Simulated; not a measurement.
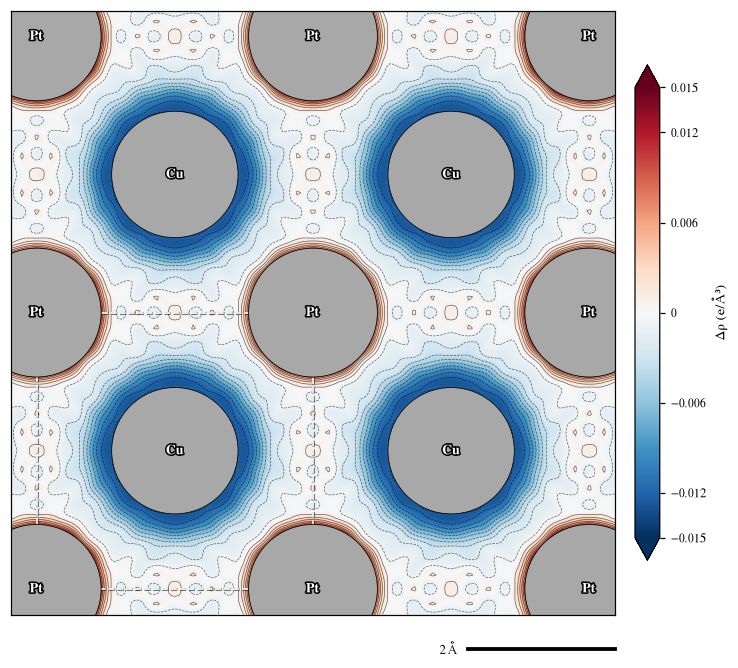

Cu₃Pt. Difference of the valence pseudo-densities of two functionals at the same geometry, on the (010) plane of the calculation cell: one of LDA and r2SCAN less the other.

Both computed with an electronic-structure code (plane waves, PAW), on the same k-point mesh. Grey discs cover the atomic cores.

Q: Which was subtracted from which, and what does the map show?

A: It is r2SCAN less LDA. Against LDA, r2SCAN gives less density around Cu (−0.010 e/Å³ on average at 1.0 Å from the nucleus).

Of two timed runs behind this (inputs of 4 atoms), the shorter took 4.4 s of wall time and the longer 4.8 s, on 1 to 2 threads of Arm Neoverse V2 or Intel Xeon at 2.3 GHz. The hosts were shared, and the program was a development build.
